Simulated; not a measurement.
LuTi₉O₂₀ (charge −1): geometry relaxation (part 3 of 3)

LuTi₉O₂₀ (defect cell, 30 atoms in the cell, total charge −1); DFT PBE, scalar-relativistic, plane waves, PAW, no spin polarisation; cutoff 420 eV, 2×2×2 k-mesh, Gaussian smearing of 0.02 eV. The structure derives from a Materials Project entry. It belongs to a series of runs on one base structure; here: Lu_Ti, charge -1, atoms relaxed at the host's cell.

### Trajectory as extended XYZ, continued
```
30
Lattice="-1.8996 -5.6988 4.8489 -5.6988 1.8996 -4.8489 5.6988 -1.8996 -4.8489" Properties=species:S:1:pos:R:3:forces:R:3 step=3 energy=-48610.66780
Lu   -1.8996   -1.8996   -4.8489    0.0000   0.0000   0.0000
Ti    0.0110   -0.0343    0.0248    0.0017  -0.0040   0.0187
Ti    1.9339   -1.8886   -4.8737    0.0040   0.0017  -0.0187
Ti   -3.8102   -3.7649    0.0248   -0.0017   0.0040   0.0187
Ti   -0.0343   -3.8102   -0.0248   -0.0040  -0.0017  -0.0187
Ti    1.8899   -3.7933   -2.4548    0.0740   0.0070  -0.0168
Ti   -1.8937    0.0097   -2.3940    0.0070  -0.0740   0.0168
Ti    0.0097   -1.9055   -7.3037   -0.0740  -0.0070  -0.0168
Ti    0.0000   -5.6988    2.4244    0.0000   0.0000   0.0000
Ti   -1.9055   -3.8089   -2.3940   -0.0070   0.0740   0.0168
O     1.7711   -3.7154   -0.5250    0.0240  -0.0233  -0.0139
O     3.8126   -1.9097   -5.2438    0.0235   0.0148  -0.0058
O     0.1285   -1.9834   -5.3739   -0.0240   0.0233  -0.0139
O    -5.6988   -3.7992   -0.3927    0.0000   0.0000   0.0115
O    -1.9130   -3.7891   -0.3950   -0.0235  -0.0148  -0.0058
O    -1.8996   -1.8996   -2.6530    0.0000   0.0000   0.0260
O    -1.8748   -5.7563   -2.7807    0.0138  -0.0565  -0.0218
O     1.8441   -1.8682   -2.8814   -0.0020  -0.0286   0.0191
O     1.8748   -5.6413   -2.7807   -0.0138   0.0565  -0.0218
O    -5.6433   -1.9310   -2.8814    0.0020   0.0286   0.0191
O     1.9097   -3.7858   -4.4539   -0.0148   0.0235   0.0058
O    -1.8158    0.1285   -4.3239   -0.0233  -0.0240   0.0139
O    -0.0101   -1.9130    0.3950    0.0148  -0.0235   0.0058
O     0.0000   -5.6988    0.3927    0.0000   0.0000  -0.0115
O    -1.9834   -3.9277   -4.3239    0.0233   0.0240   0.0139
O    -3.8306   -3.8547   -1.9675    0.0286  -0.0020  -0.0191
O     3.7992   -3.7992   -2.1959    0.0000   0.0000  -0.0260
O    -0.0575   -3.8240   -2.0682   -0.0565  -0.0138   0.0218
O    -3.7417    0.0248   -2.0682    0.0565   0.0138   0.0218
O     0.0314    0.0555   -1.9675   -0.0286   0.0020  -0.0191
30
Lattice="-1.8996 -5.6988 4.8489 -5.6988 1.8996 -4.8489 5.6988 -1.8996 -4.8489" Properties=species:S:1:pos:R:3:forces:R:3 step=6 energy=-48610.67222
Lu   -1.8996   -1.8996   -4.8489    0.0000   0.0000   0.0000
Ti    0.0144   -0.0347    0.0290   -0.0106   0.0023   0.0128
Ti    1.9343   -1.8852   -4.8778   -0.0023  -0.0106  -0.0128
Ti   -3.8136   -3.7645    0.0290    0.0106  -0.0023   0.0128
Ti   -0.0347   -3.8136   -0.0290    0.0023   0.0106  -0.0128
Ti    1.8941   -3.7900   -2.4578   -0.0036   0.0013   0.0084
Ti   -1.8904    0.0055   -2.3911    0.0013   0.0036  -0.0084
Ti    0.0055   -1.9088   -7.3067    0.0036  -0.0013   0.0084
Ti    0.0000   -5.6988    2.4244    0.0000   0.0000   0.0000
Ti   -1.9088   -3.8047   -2.3911   -0.0013  -0.0036  -0.0084
O     1.7739   -3.7403   -0.5294    0.0088   0.0017   0.0014
O     3.8188   -1.9007   -5.2379   -0.0023   0.0039   0.0001
O     0.1257   -1.9585   -5.3782   -0.0088  -0.0017   0.0014
O    -5.6988   -3.7992   -0.3966    0.0000   0.0000  -0.0027
O    -1.9192   -3.7981   -0.3890    0.0023  -0.0039   0.0001
O    -1.8996   -1.8996   -2.6474    0.0000   0.0000   0.0050
O    -1.8726   -5.7619   -2.7902    0.0006  -0.0046   0.0003
O     1.8393   -1.8700   -2.8770    0.0031  -0.0067   0.0051
O     1.8726   -5.6357   -2.7902   -0.0006   0.0046   0.0003
O    -5.6385   -1.9292   -2.8770   -0.0031   0.0067   0.0051
O     1.9007   -3.7796   -4.4599   -0.0039  -0.0023  -0.0001
O    -1.8407    0.1257   -4.3195    0.0017  -0.0088  -0.0014
O    -0.0011   -1.9192    0.3890    0.0039   0.0023  -0.0001
O     0.0000   -5.6988    0.3966    0.0000   0.0000   0.0027
O    -1.9585   -3.9249   -4.3195   -0.0017   0.0088  -0.0014
O    -3.8288   -3.8595   -1.9719    0.0067   0.0031  -0.0051
O     3.7992   -3.7992   -2.2015    0.0000   0.0000  -0.0050
O    -0.0631   -3.8262   -2.0587   -0.0046  -0.0006  -0.0003
O    -3.7361    0.0270   -2.0587    0.0046   0.0006  -0.0003
O     0.0296    0.0603   -1.9719   -0.0067  -0.0031  -0.0051
```

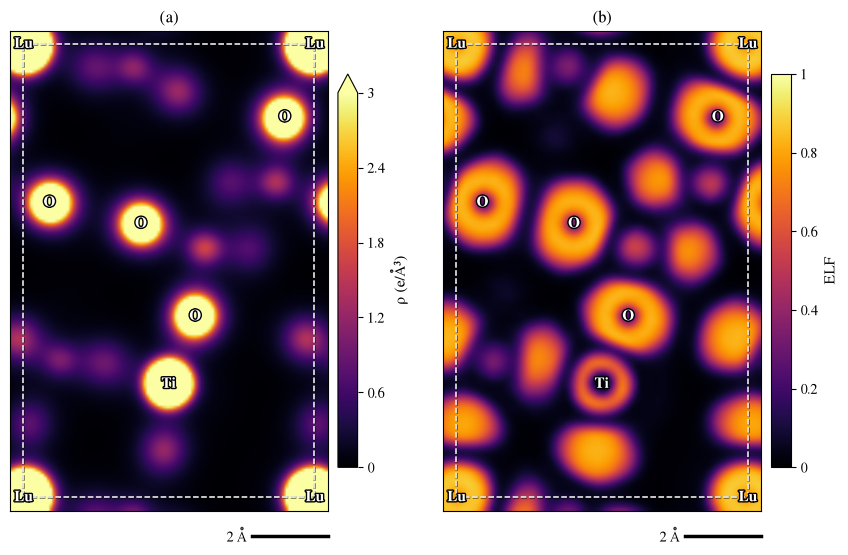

Figure 1. (a) valence charge density (pseudo); (b) ELF on the (011) plane of the calculation cell. The section cuts through Lu, Ti and O sites. Lu–O (2.09 Å): the density is about 0.66 e/Å³ at the midpoint; the ELF peaks at about 0.85 in the valence shell of O, 0.6 Å from its nucleus, and drops to about 0.15 between the two atoms. Ti–O (1.92 Å): the density is about 0.77 e/Å³ at the midpoint; the ELF is about 0.25 at the midpoint. Away from the nuclei the density in this plane falls to 0.02 e/Å³ at its lowest. The strong features right at Lu and Ti lie inside the PAW spheres (semicore, d or f shells) and say nothing about bonding. The fields are those of the smooth PAW valence density.

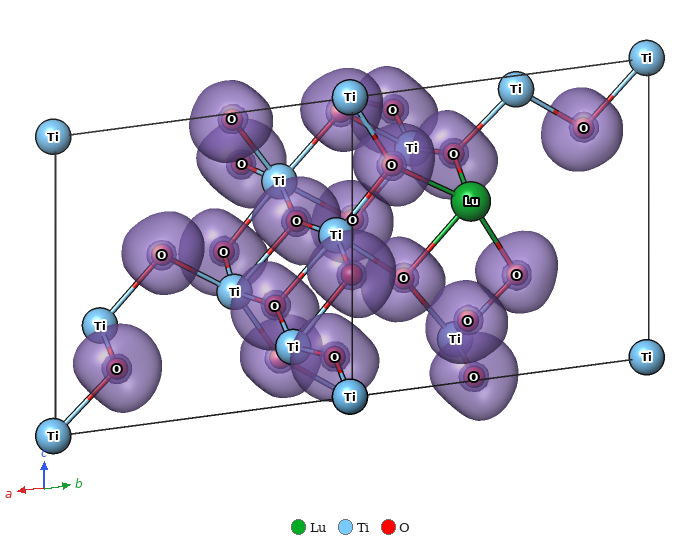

Figure 2. Isosurface of the ELF at 0.65 (purple), seen along [110]. Core shells and regions of very low density are left out. Sticks mark near contacts. The outline is the calculation cell. Along the contacts the grid gives the following. Ti–O (1.88 Å): the ELF is about 0.25 at the midpoint. Lu–O (2.09 Å): the ELF peaks at about 0.85 in the valence shell of O, 0.6 Å from its nucleus, and drops to about 0.15 between the two atoms.

The run was set up as follows.

### The input
```yaml
crystal:
  lattice:
    - [-1.8996000593, -5.6988001778, 4.8488720583]
    - [-5.6988001778, 1.8996000593, -4.8488720583]
    - [5.6988001778, -1.8996000593, -4.8488720583]
  atoms:
    - { symbol: Lu, position: [0.4, 0.8, 0.6] }
    - { symbol: Ti, position: [0.0047383129, -0.0013050726, 0.0024912171] }
    - { symbol: Ti, position: [0.1962037103, 0.3975087829, 0.8022470958] }
    - { symbol: Ti, position: [0.7952616871, 0.5977529042, 0.1939566145] }
    - { symbol: Ti, position: [0.6037962897, 0.2060433855, 0.4013050726] }
    - { symbol: Ti, position: [0.4969992544, 0.253866644, 0.7500037508] }
    - { symbol: Ti, position: [0.0961371068, 0.4431326104, 0.146133356] }
    - { symbol: Ti, position: [0.3030007456, 0.8530044965, 0.9568673896] }
    - { symbol: Ti, position: [0.9, 0.05, 0.35] }
    - { symbol: Ti, position: [0.7038628932, 0.6499962492, 0.5469955035] }
    - { symbol: O, position: [0.4909649011, 0.0633965494, 0.537167912] }
    - { symbol: O, position: [0.1016254059, 0.2397892449, 0.942682995] }
    - { symbol: O, position: [0.3090350989, 0.6462030109, 0.7724316483] }
    - { symbol: O, position: [0.9, 0.8399423312, 0.1399423312] }
    - { symbol: O, position: [0.6983745941, 0.4410575891, 0.338163839] }
    - { symbol: O, position: [0.4, 0.5719134972, 0.3719134972] }
    - { symbol: O, position: [1.0080829385, 0.7831088694, 0.7926431635] }
    - { symbol: O, position: [0.1982843719, 0.2014206067, 0.5901564036] }
    - { symbol: O, position: [0.7919170615, 0.384560225, 0.9750259309] }
    - { symbol: O, position: [0.6017156281, 0.9918720317, 0.2031362348] }
    - { symbol: O, position: [0.4971062499, 0.457317005, 0.9589424109] }
    - { symbol: O, position: [0.0737713626, 0.6275683517, 0.3366034506] }
    - { symbol: O, position: [0.3028937501, 0.061836161, 0.1602107551] }
    - { symbol: O, position: [0.9, 0.2600576688, 0.5600576688] }
    - { symbol: O, position: [0.7262286374, 0.862832088, 0.7537969891] }
    - { symbol: O, position: [0.8112642031, 0.8098435964, 0.4081279683] }
    - { symbol: O, position: [0.4, 0.0280865028, 0.8280865028] }
    - { symbol: O, position: [0.6095342941, 0.4249740691, 0.6168911306] }
    - { symbol: O, position: [0.1904657059, 0.6073568365, 0.015439775] }
    - { symbol: O, position: [-0.0112642031, 0.1968637652, 0.1985793933] }
  host:
    lattice:
      - [-1.8996000593, 1.8996000593, 4.8488720583]
      - [1.8996000593, -1.8996000593, 4.8488720583]
      - [1.8996000593, 1.8996000593, -4.8488720583]
    atoms:
      - { symbol: Ti, position: [0.0, 0.0, 0.0] }
      - { symbol: Ti, position: [0.75, 0.25, 0.5] }
      - { symbol: O, position: [0.956481536, 0.456481536, 0.5] }
      - { symbol: O, position: [0.206481536, 0.206481536, 0.0] }
      - { symbol: O, position: [0.543518464, 0.043518464, 0.5] }
      - { symbol: O, position: [0.793518464, 0.793518464, 0.0] }
total_charge: -1
basis:
  ecutwfc: 420
  xc_grid: 2
kpoints:
  mp_grid: { grid: [2, 2, 2], shift: [0.5, 0.5, 0.5] }
hamiltonian:
  xc: pbe
scf:
  occupations: { method: gaussian, width: 0.02 }
output:
  forces: true
  stress: false
  eigenvalues: true
  charged_corrections:
    defect_position: [0.4, 0.8, 0.6]
    epsilon: [[79.0575, 0.0, 0.0], [0.0, 79.0575, 0.0], [0.0, 0.0, 32.9095]]
  write_density: true
  write_potential: true
  elf: true
  volumetric_format: npy
relax:
  adjacent_minimum: "off"
  f_tol: 0.03
  max_steps: 40
```

Launched with:
```bash
dft run input.yaml --threads 8 --pin off --max-ram 16384MiB --backend cpu --events-out ev --progress --plain --runs-dir out
```

### Results in brief

- outcome: converged
- electrons treated: 254
- free energy: −48610.6722 eV
- Fermi energy: 8.746 eV
- gap on the k-point mesh: 2.43 eV
- final volume: 349.94 Å³
- largest force (length of the vector) at the end: 0.017 eV/Å
- hardware: 8 threads of Arm Neoverse V1, 24 GiB of memory available, shared host
- wall time: 37 s (CPU time 4.7 min)
- peak memory: 1.2 GiB
